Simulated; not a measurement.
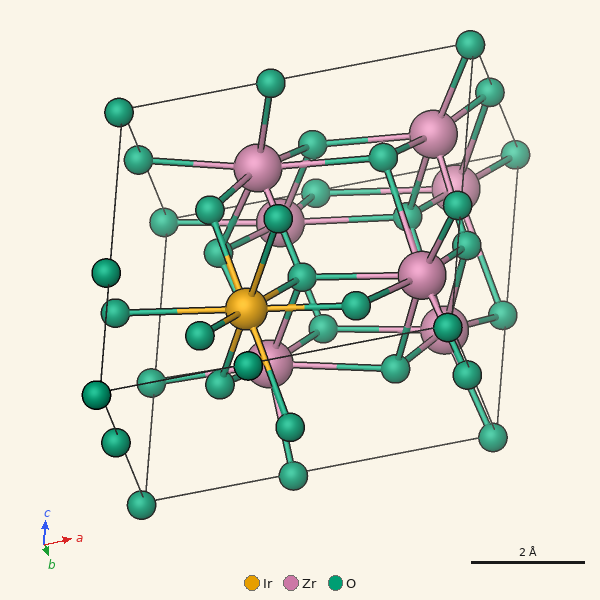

The figure gives a ball-and-stick picture of the atoms, viewed from a general direction. The supercell is drawn as a box. The host is ZrO$_{2}$, in a cell of 24 sites, and the cell carries a charge of +1.

What defect is present?

Answer. Iridium on a zirconium site (a substitutional impurity). It is bonded to eight O in a distorted cubic arrangement at about 2.0 to 2.4 Å. Not all metal-metal contacts are counted.

Run with DFT PBE, scalar-relativistic, plane waves, PAW and these settings: a kinetic-energy cutoff of 420 eV, a 2×2×2 k-point mesh, Gaussian smearing of 0.01 eV, collinear spins.

Does the defective cell carry a moment?

Answer. No net moment.

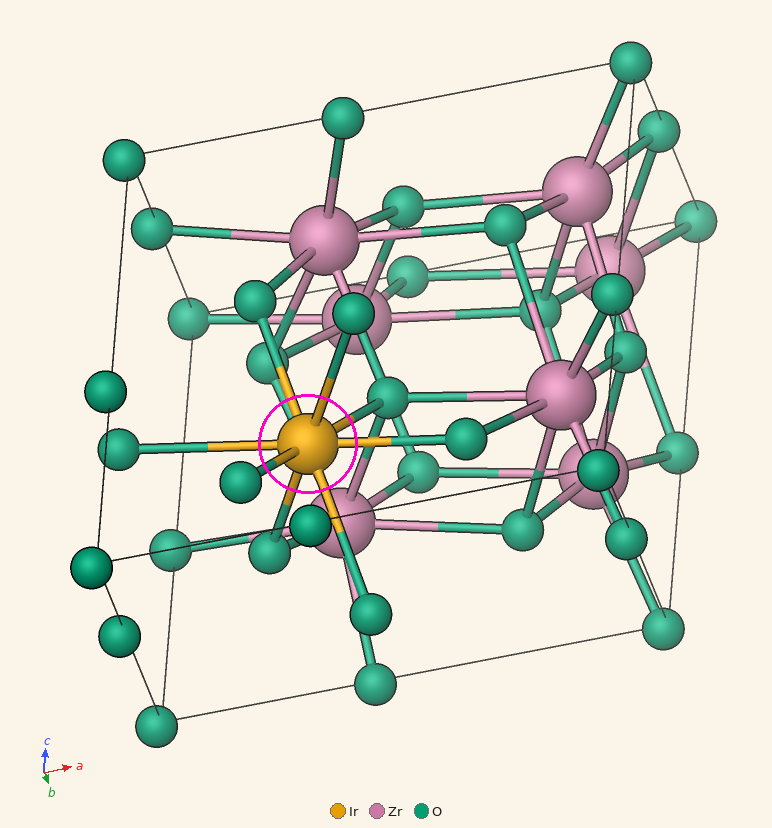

The same cell with a ring at the defect's site.

The atoms were relaxed in the host's cell with the program, DFT PBE, scalar-relativistic, plane waves, PAW.

The PBE relaxation behind this (24 atoms in its input) took 7.9 s on 4 threads of Intel Xeon 6975P-C (Granite Rapids), with a peak memory of 1.1 GiB. The machine was shared, and the program was a development build.
